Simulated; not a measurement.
## HfN: geometry relaxation (part 2 of 2)

Continued. System: HfN (Fm-3m, 2 atoms in the cell). Method: DFT r2SCAN, scalar-relativistic, plane waves, PAW, no spin polarisation; cutoff 500 eV, 16×16×16 k-mesh, Gaussian smearing of 0.1 eV. The structure derives from an entry of the Crystallography Open Database.

Geometry of the input (Å; fractional positions):
```
0.0000  2.2590  2.2590
2.2590  0.0000  2.2590
2.2590  2.2590  0.0000
Hf 0.0000  0.0000  0.0000
N  0.5000  0.5000  0.5000
```

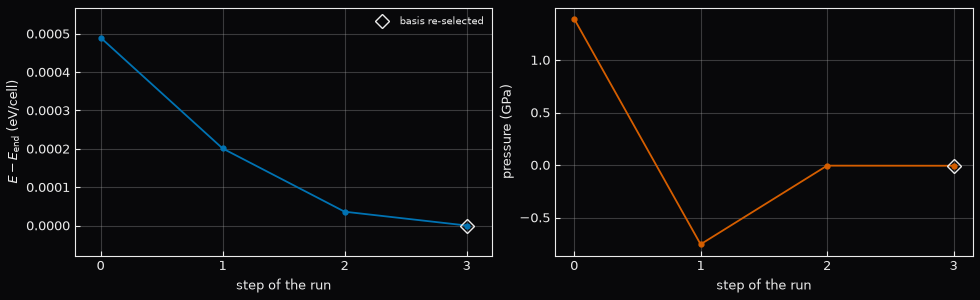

Fig. 1: Progress of the relaxation, step by step (the first geometry is step 0 here and step 1 in the log). Over 2 geometry steps the energy falls by 0.5 meV per cell of the calculation. All forces vanish by symmetry, so only the cell relaxes. The pressure goes from 1.39 to −0.01 GPa. The atoms keep their places relative to the cell (all moves are under 0.005 Å). A last SCF at the same geometry on a re-selected plane-wave basis shifts the energy by next to nothing (0.0 meV per cell of the calculation).

```
basis re-selected at this cell: Δ(F+E_penalty+E_count) = -3.508e-5 eV, ΔP = -0.001 GPa vs the last step (what re-selecting the basis moved, of the pressure what is left beyond the Pulay correction that the steps carried, after the strain that the cell walked since its last selection, with what the two solves' SCF thresholds leave and, on support functions, any second-order correction that the steps lacked; it is no measure of the basis error at this ecutwfc). This SCF's stress stands 6.82e-3 GPa from its target on what of the cell is left free (relax.cell.stress_tol is 5.00e-2 GPa) and its largest allowed force component is 5.78e-30 eV/Å (relax.f_tol is 5.00e-3 eV/Å): within both
SCF converged after 6 iterations
Free energy (F): -16121.636063 eV
Harris-Foulkes:  -16121.636063 eV  (|F-HF|=5.46e-12)
Internal energy: -16121.633136 eV  (E = F + TS)
E sigma→0 (E₀):  -16121.634599 eV
Entropy (-TS):   -0.002926 eV (-1.463 meV/atom)
Fermi energy:    23.924924 eV
--- Per-component energies (eV) ---
  E_band       = 159.258171
  E_kinetic    = 557.974352
  E_local      = -4736.887362  (includes V_loc(G=0)·N_el)
  E_nonlocal   = -1203.305956
  E_hartree    = 2250.043348
  E_xc         = -344.759715
  E_vxc        = -380.120885  (∫ρ·V_xc dr)
  E_paw        = -7080.821236  (= ΣΔE_a)
  E_vpaw       = 1402.310861  (= ΣTr[D̂ρ^β])
  E_aug_tail   = 0.000016  (compensation charges beyond the density's cutoff)
  E_vtau       = 19.200612  (kinetic-family band-sum trace: ∫τ·v_τ [+ j·A + Jᵃ·Aᵃ] dr)
  E_ewald      = -5564.168540
  E_core_change = 0.291957  (= ΣΔE_core)
  E_smearing   = -0.002926  (= −TS)
  E_closure    = -0.000000  (closes the sum)
  Σ components = -16121.636063   (vs F -16121.636063, Δ=0.00e0)
--- Forces (eV/Å), atoms counted from 1 ---
  atom   1  Hf    -0.00000000     0.00000000     0.00000000
  atom   2  N      0.00000000    -0.00000000    -0.00000000
  max |Σ_I F_I| component: 1.05e-29 eV/Å
--- Stress (GPa, compression-positive) ---
       -0.006820      -0.000000      -0.000000
       -0.000000      -0.006820      -0.000000
       -0.000000      -0.000000      -0.006820
  P = ⅓ Tr σ = -0.0068 GPa (-0.068 kbar)
--- Band table (eV; the first three rows and the last of 145) ---
  k-point 0: bands = ["-40.8384", "-8.5811", "-8.5811", "-8.5811", "5.2396", "10.7479", "10.7479", "10.7479", "10.7852", "10.8858", "10.8858", "10.8858", "20.5956", "20.5956", "20.5956", "23.5641", "23.5641", "23.5641", "25.8998", "25.9307"]
  k-point 1: bands = ["-40.8360", "-8.6213", "-8.5842", "-8.5842", "5.3272", "10.7490", "10.7514", "10.7514", "10.7872", "10.8830", "10.8830", "10.8859", "20.1951", "20.3580", "20.3580", "23.6781", "23.7009", "23.7009", "26.1934", "26.2377"]
  k-point 2: bands = ["-40.8293", "-8.7339", "-8.5931", "-8.5931", "5.5780", "10.7532", "10.7616", "10.7616", "10.7930", "10.8752", "10.8752", "10.8862", "19.2808", "19.7991", "19.7991", "23.8857", "24.0631", "24.0631", "26.9479", "27.0419"]
  k-point 144: bands = ["-40.7558", "-9.1263", "-9.1263", "-8.9252", "6.8446", "10.8032", "10.8160", "10.8160", "10.8402", "10.8402", "10.8623", "10.9007", "17.3686", "18.0041", "18.0041", "25.0585", "25.0585", "29.4364", "29.5027", "30.2899"]
--- Relaxed structure (3 steps of the walk, 3 accepted, 1 SCFs on fresh bases) ---
  F+E_penalty+E_count = -16121.63606255 eV   max|allowed force component| = 5.785e-30 eV/Å   (the final SCF, on the basis selected at the relaxed cell)
  cell:  # Å, volume = 23.1692 Å³
    - [-1.4012273090462875e-33, 2.2626988830892554, 2.2626988830892554]
    - [2.2626988830892554, -1.2228892878949414e-33, 2.2626988830892554]
    - [2.2626988830892554, 2.2626988830892554, -6.114446439474708e-34]
  atoms:
    - { symbol: Hf, position: [-2.358967562485046e-37, 2.775255955867385e-37, 4.995460720585095e-37] }
    - { symbol: N, position: [0.5, 0.5, 0.5] }
```

Trajectory as extended XYZ (Å, eV, eV/Å), 4 frames, from step=1 to step=4
```
2
Lattice="0.0000 2.2590 2.2590 2.2590 0.0000 2.2590 2.2590 2.2590 0.0000" Properties=species:S:1:pos:R:3:forces:R:3 step=1 energy=-16121.63557 pressure_GPa=1.39
Hf    0.0000    0.0000    0.0000    0.0000   0.0000   0.0000
N     2.2590    2.2590    2.2590    0.0000   0.0000   0.0000
2
Lattice="0.0000 2.2647 2.2647 2.2647 0.0000 2.2647 2.2647 2.2647 0.0000" Properties=species:S:1:pos:R:3:forces:R:3 step=2 energy=-16121.63586 pressure_GPa=-0.75
Hf    0.0000    0.0000    0.0000    0.0000   0.0000   0.0000
N     2.2647    2.2647    2.2647    0.0000   0.0000   0.0000
2
Lattice="0.0000 2.2627 2.2627 2.2627 0.0000 2.2627 2.2627 2.2627 0.0000" Properties=species:S:1:pos:R:3:forces:R:3 step=3 energy=-16121.63603 pressure_GPa=-0.01
Hf    0.0000    0.0000    0.0000    0.0000   0.0000   0.0000
N     2.2627    2.2627    2.2627    0.0000   0.0000   0.0000
2
Lattice="0.0000 2.2627 2.2627 2.2627 0.0000 2.2627 2.2627 2.2627 0.0000" Properties=species:S:1:pos:R:3:forces:R:3 step=4 energy=-16121.63606 pressure_GPa=-0.01
Hf    0.0000    0.0000    0.0000    0.0000   0.0000   0.0000
N     2.2627    2.2627    2.2627    0.0000   0.0000   0.0000
```

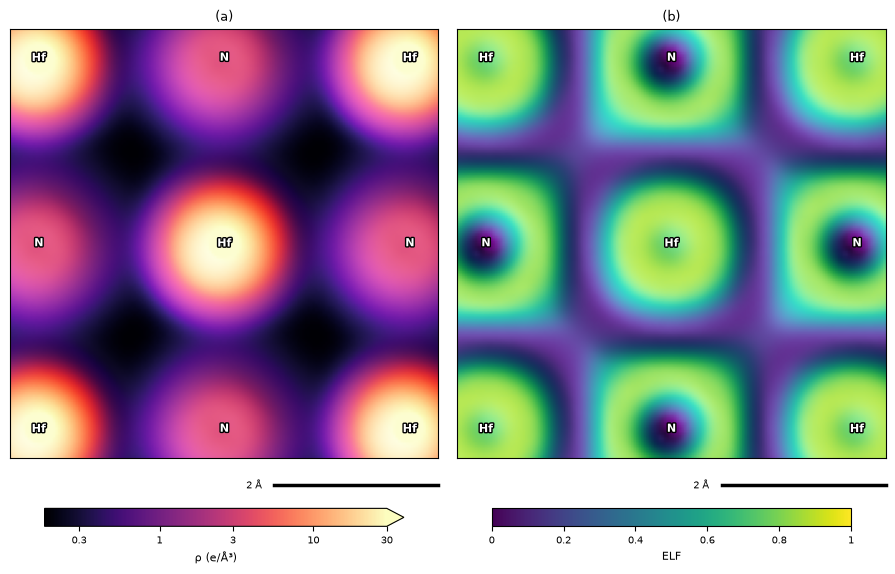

Fig. 2: (a) valence pseudo-density; (b) electron localisation function on the (100) plane of the conventional cell. Atoms in the plane: Hf and N. Hf–N (2.26 Å): the density is about 0.5 e/Å³ at the midpoint; the ELF is about 0.15 at the midpoint (a polar contact without a shared pair, in a metal). Hf–Hf (3.20 Å): ρ is about 0.18 e/Å³ halfway; the ELF is about 0.15 at the midpoint; no shared electron pair. Away from the nuclei the density in this plane falls to 0.18 e/Å³ at its lowest. The strong features right at Hf lie inside the PAW spheres (semicore, d or f shells) and say nothing about bonding. In a PAW calculation such maps are meaningful between the atoms, not at the nuclei.

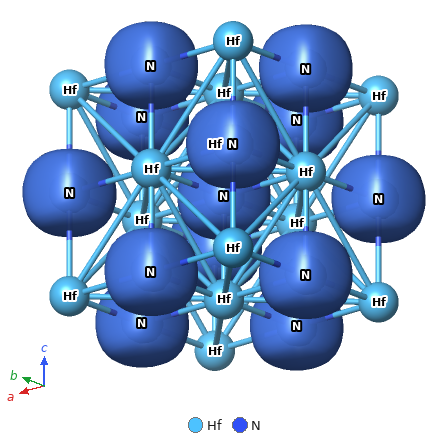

Fig. 3: Isosurface of the electron localisation function at 0.65 (blue), seen at an oblique angle. Core shells and regions of very low density are left out. Sticks mark near contacts. The outline is the cell set on symmetry axes. Profiles from the grid: Hf–N (2.26 Å): the ELF is about 0.15 at the midpoint; no shared pair; the contact is polar. Hf–Hf (3.20 Å): the ELF is about 0.15 at the midpoint; no localised pair between them.

Summary

| quantity | value |
| --- | --- |
| outcome | converged |
| space group (tolerance 0.01 Å) | Fm-3m (225) |
| electrons treated | 31 |
| free energy | −16121.6361 eV |
| Fermi energy | 23.925 eV |
| gap on the k-point mesh | none (metallic) |
| pressure | −0.01 GPa |
| final volume | 23.17 Å³ |
| largest force (length of the vector) at the end | under 0.001 eV/Å |
| final cell | a = 3.200 Å, b = 3.200 Å, c = 3.200 Å, α = 60.00°, β = 60.00°, γ = 60.00° |
| wall time | 9.4 s (CPU time 35 s) |
| peak memory | 0.44 GiB |

Notes

Spin–orbit coupling is left out, which matters for Hf. The cell holds an odd number of electrons but the run has no spin polarisation.
